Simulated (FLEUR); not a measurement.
# Energy of CoO along an even scaling of the cell

System: CoO (2 atoms in the cell).
Method: Kohn-Sham DFT of a periodic cell, LDA, all-electron, spin-polarised (FLEUR MaX-R8.1 (later development tree)).

The 5 runs differ only in the geometry, by an even scaling of the cell at fixed fractional positions. The structure derives from a Materials Project entry.

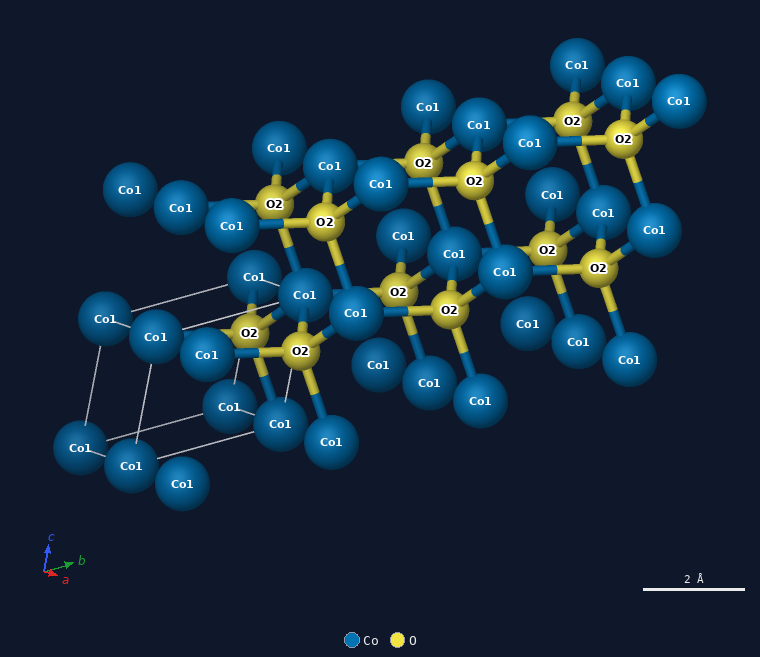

Figure 1. The structure of run 3 (ball-and-stick view of the cell of the calculation, repeated 2 × 3 × 2, seen slightly off an axis; atoms are numbered from 1 in the order of the input). An atom can appear more than once, as a periodic image.

## Input of run 3
```
<?xml version="1.0" encoding="UTF-8" standalone="no"?>
<fleurInput fleurInputVersion="0.39">
   <comment>
      CoO                                                                                                 
   </comment>
   <calculationSetup>
      <cutoffs Kmax="5.33" Gmax="16.5" GmaxXC="16.5" numbands="0"/>
      <scfLoop itmax="60" minDistance="0.00001" maxIterBroyd="15" imix="Anderson" alpha="0.05" precondParam="0.0" spinf="2.0" sdNocoIR="T"/>
      <coreElectrons ctail="T" frcor="F" kcrel="0" coretail_lmax="0"/>
      <xcFunctional name="vwn" relativisticCorrections="F"/>
      <magnetism jspins="2"/>
      <soc l_soc="F" theta="0.0" phi="0.0" spav="F"/>
      <expertModes spex="0" secvar="F"/>
      <geometryOptimization l_f="F" forcealpha="1.0" forcemix="BFGS" epsdisp="0.00001" epsforce="0.00001"/>
      <ldaU l_linMix="F" mixParam="0.05" spinf="1.0"/>
   </calculationSetup>
   <cell>
      <bzIntegration valenceElectrons="23.0" mode="hist" fermiSmearingEnergy="0.00183747">
         <kPointListSelection listName="default-1"/>
         <!-- k-points included here -->
         <xi:include xmlns:xi="http://www.w3.org/2001/XInclude" href="kpts.xml"> </xi:include>
      </bzIntegration>
      <!-- symmetry operations included here -->
      <xi:include xmlns:xi="http://www.w3.org/2001/XInclude" href="sym.xml"> </xi:include>
      <bulkLattice scale="1.0000000000">
         <bravaisMatrix>
            <row-1>    3.0277566922129662     1.7480761412776495     4.8499270894253312</row-1>
            <row-2>   -3.0277566922129662     1.7480761412776495     4.8499270894253312</row-2>
            <row-3>    0.0000000000000000    -3.4961522825552991     4.8499270894253312</row-3>
         </bravaisMatrix>
      </bulkLattice>
   </cell>
   <atomSpecies>
      <species name="Cobalt (Co2.000" element="Co" atomicNumber="27">
         <mtSphere radius="1.84" gridPoints="625" logIncrement="0.019"/>
         <atomicCutoffs lmax="8" lnonsphr="8"/>
         <electronConfig flipSpins="F">
            <coreConfig>(1s1/2) (2s1/2) (2p1/2) (2p3/2)</coreConfig>
            <valenceConfig>(3s1/2) (3p1/2) (3p3/2) (4s1/2) (3d3/2) (3d5/2)</valenceConfig>
            <stateOccupation state="(3d3/2)" spinUp="1.5" spinDown="1.3"/>
            <stateOccupation state="(3d5/2)" spinUp="3.0" spinDown="1.2"/>
         </electronConfig>
         <energyParameters s="4" p="4" d="3" f="4"/>
         <lo type="SCLO" l="0" n="3" eDeriv="0"/>
         <lo type="SCLO" l="1" n="3" eDeriv="0"/>
         <lo type="SCLO" l="1" n="3" eDeriv="1"/>
         <lo type="SCLO" l="2" n="3" eDeriv="2"/>
         <lo type="SCLO" l="3" n="4" eDeriv="2"/>
      </species>
      <species name="Oxygen (O)" element="O" atomicNumber="8">
         <mtSphere radius="1.4" gridPoints="481" logIncrement="0.022"/>
         <atomicCutoffs lmax="8" lnonsphr="8"/>
         <electronConfig flipSpins="F">
            <coreConfig>(1s1/2)</coreConfig>
            <valenceConfig>(2s1/2) (2p1/2) (2p3/2)</valenceConfig>
            <stateOccupation state="(2p1/2)" spinUp="0.666667" spinDown="0.666667"/>
            <stateOccupation state="(2p3/2)" spinUp="1.333333" spinDown="1.333333"/>
         </electronConfig>
         <energyParameters s="2" p="2" d="3" f="4"/>
         <lo type="SCLO" l="0" n="2" eDeriv="2"/>
         <lo type="SCLO" l="1" n="2" eDeriv="2"/>
         <lo type="SCLO" l="2" n="3" eDeriv="2"/>
      </species>
   </atomSpecies>
   <atomGroups>
      <atomGroup species="Cobalt (Co2.000">
         <relPos label="                   1">-.0010216800 -.0010216800 -.0010216800</relPos>
         <force calculate="T" relaxXYZ="TTT"/>
      </atomGroup>
      <atomGroup species="Oxygen (O)">
         <relPos label="                   2">-.2489789700 -.2489789700 -.2489789700</relPos>
         <force calculate="T" relaxXYZ="TTT"/>
      </atomGroup>
   </atomGroups>
   <output dos="F" band="F" slice="F">
      <checks vchk="F" cdinf="F"/>
      <bandDOS minEnergy="-.5*Htr" maxEnergy="0.5*Htr" sigma="0.015" storeEVData="T"/>
      <vacuumDOS vacdos="F" integ="F" star="F" nstars="0" locx1="0.0" locy1="0.0" locx2="0.0" locy2="0.0" nstm="0" tworkf="0.0"/>
      <unfoldingBand unfoldBand="F" supercellX="1" supercellY="1" supercellZ="1"/>
      <plotting iplot="0" polar="F">
         <plot TwoD="T" vec1="  1.0  0.0  0.0" vec2="  0.0  1.0  0.0" vec3="  0.0  0.0  1.0" zero="  0.0  0.0  0.0" file="plot"/>
      </plotting>
      <chargeDensitySlicing numkpt="0" minEigenval="0.0" maxEigenval="0.0" nnne="0" pallst="F"/>
      <specialOutput eonly="F"/>
      <moessbauerParams electricFieldGradient="T" isomerShift="T" coreHyperfine="T" valenceHyperfine="T"/>
      <magneticCircularDichroism mcd="F" energyLo="-10.0" energyUp="0.0"/>
   </output>
  <!-- We include the file relax.xml here to enable relaxations (see documentation) -->
  <xi:include xmlns:xi="http://www.w3.org/2001/XInclude" href="relax.xml"> <xi:fallback/> </xi:include>
</fleurInput>
```

Command:
```bash
inpgen -f crystal.txt -profile fastHighL; fleur_MPI
```

Lattice vectors (Å) and fractional positions of run 3:
```
   1.602220    0.925042    2.566471
  -1.602220    0.925042    2.566471
   0.000000   -1.850084    2.566471
Co  0.998978  0.998978  0.998978
O   0.751021  0.751021  0.751021
```

Run 4 has the same physical settings and fractional positions; its lattice vectors (Å) are:
```
   1.623304    0.937215    2.600244
  -1.623304    0.937215    2.600244
   0.000000   -1.874430    2.600244
```

## Results, with one run withheld

```csv
run,volume per atom (Å³),"free energy per atom, from the lowest run given (meV)"
1,10.727,0.00
2,10.955,19.17
3,11.411,60.58
4,11.868,?
5,12.096,138.17
```

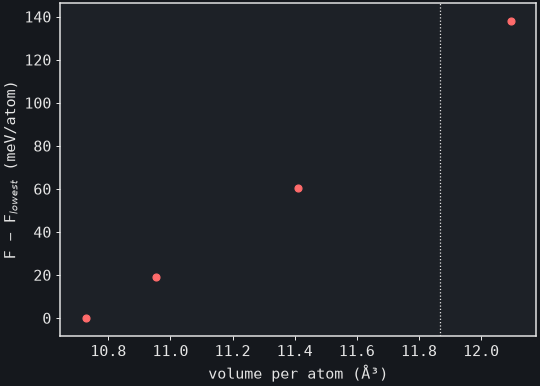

Figure 2. Free energy per atom of the runs given; the dotted line marks run 4.

What should run 4 give?

A quadratic polynomial in V^(−2/3) (the Birch–Murnaghan form), fitted to the 4 runs given, misses them by at most 0.75 meV per atom. With x = V^(−2/3) − 0.19885 Å⁻², it reads F = 47.725 − 8268.7 x + 1.8586e+05 x² (meV per atom). At run 4 it gives 110.96 meV per atom, and the run itself gives 110.27. The fit has no minimum inside this range. The fit misses that run by 0.69 meV per atom.

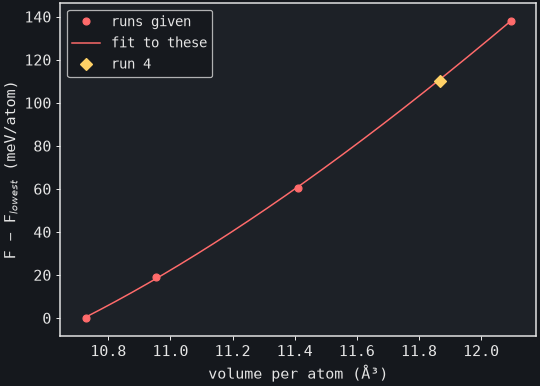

Figure 3. The fit and the withheld run.

## Output (run 4)
```
Welcome to FLEUR        (www.flapw.de)
      MaX-Release 8.1          (www.max-centre.eu)

 ========== k-point set info ==========
 Selected k-point list: default-1
 k-point list type: mesh
 10 x 10 x 10
 Number of k points: 116

 ------------Calculation Setup---------------------------
 Number of MPI-tasks      :            1
 Number of PE/node        :            1
 Number of OMP-threads    :            1
 Most efficient MPI parallelization for:
           1           2           4          29          58         116
 Additional eigenvalue parallelization possible
 Number of basis functions:          493
 Approximate size of matrices (H+S) per k-point:         0.007 GB
 --------------------------------------------------------

 Iteration:     1   Distance:      21.07696300 me/bohr^3

 Iteration:     2   Distance:      18.47025193 me/bohr^3

 Iteration:     3   Distance:      13.21262363 me/bohr^3

 Iteration:     4   Distance:       9.98030881 me/bohr^3

 Iteration:     5   Distance:       9.19032063 me/bohr^3

 Iteration:     6   Distance:       3.01546023 me/bohr^3

 Iteration:     7   Distance:       3.79986416 me/bohr^3

 Iteration:     8   Distance:       1.85838672 me/bohr^3

 Iteration:     9   Distance:       2.00297314 me/bohr^3

 Iteration:    10   Distance:       0.97271451 me/bohr^3

 Iteration:    11   Distance:       0.94579065 me/bohr^3

 Iteration:    12   Distance:       0.64377273 me/bohr^3

 Iteration:    13   Distance:       0.21929942 me/bohr^3

 Iteration:    14   Distance:       0.05040144 me/bohr^3

 Iteration:    15   Distance:       0.03407196 me/bohr^3

 Iteration:    16   Distance:       0.03034128 me/bohr^3

 Iteration:    17   Distance:       0.01812480 me/bohr^3

 Iteration:    18   Distance:       0.00714098 me/bohr^3

 Iteration:    19   Distance:       0.00379088 me/bohr^3

 Iteration:    20   Distance:       0.00470245 me/bohr^3

 Iteration:    21   Distance:       0.00296894 me/bohr^3

 Iteration:    22   Distance:       0.00106813 me/bohr^3

 Iteration:    23   Distance:       0.00018610 me/bohr^3

 Iteration:    24   Distance:       0.00016961 me/bohr^3

 Iteration:    25   Distance:       0.00002391 me/bohr^3

 Iteration:    26   Distance:       0.00000682 me/bohr^3

 ********************************************************************
 Run finished successfully
 Stop message:
   all done
 ********************************************************************
```

Timing: 5 timed runs behind this (LDA equation of state; inputs of 2 atoms) needed 12 to 14 min of wall time each (median 13 min), on one thread of Intel Xeon at 2.7 GHz. The hosts were shared with other jobs, which can slow a run.
